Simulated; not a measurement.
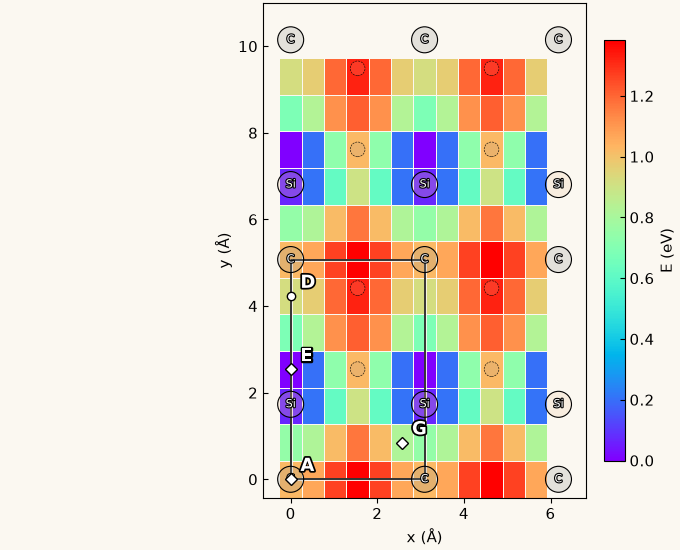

Cl on a SiC(100) slab cut from the P6_3mc phase, its upper half relaxed before the scan (8 atoms of substrate and one adsorbate in a 1 × 1 cell). 
- Cl is moved over the surface cell; relaxed at each place: the height of the adsorbate's atoms; substrate rigid; the origin of the map has the adsorbate above C8.
- Places are given modulo a cell vector. The map is drawn in real space over the plane of the surface.
- Grid: 6 × 6 points; 24 points were computed and 12 follow by symmetry.
- Energies: eV, counted from the lowest grid point.
- Energies and slopes of some neighbouring points disagree (a jump in structure or state, or too coarse a mesh). The magnetic moment jumps between some neighbouring points. With one adsorbate in each 1 × 1 cell, its nearest image is 3.1 Å away, so neighbouring adsorbates interact.
- Theory: DFT PBE, scalar-relativistic, plane waves, PAW. Settings: cutoff 420 eV, k-mesh 9×5×1, gaussian smearing 0.05 eV, spin-polarised.

In the figure: one coloured cell a grid point, labelled circles for the atoms of the top layer and small ones for the second layer, the outline of one cell of the 2 × 2 shown, lettered points.

> Is G the lowest point of the computed grid?

No. G lies 0.82 eV above the lowest grid point, which is at (0/6, 3/6) of the cell vectors [nearest 1 Si at 2.20 Å].

> Rank the lettered points by energy, lowest first.

E (0.00 eV), G (0.82 eV), D (0.92 eV), A (1.03 eV).

PAW datasets: the set soft_1.

Timing: the run behind this (9 atoms in its input) took 27 min (wall time) on 2 threads of Intel Xeon 6975P-C (Granite Rapids). The command was `dft run input.yaml --threads 2 --pin off --max-ram 6144MiB --backend cpu --events-out ev --progress --plain --runs-dir out`. The host was shared, so the time is rough. The program was a development build.
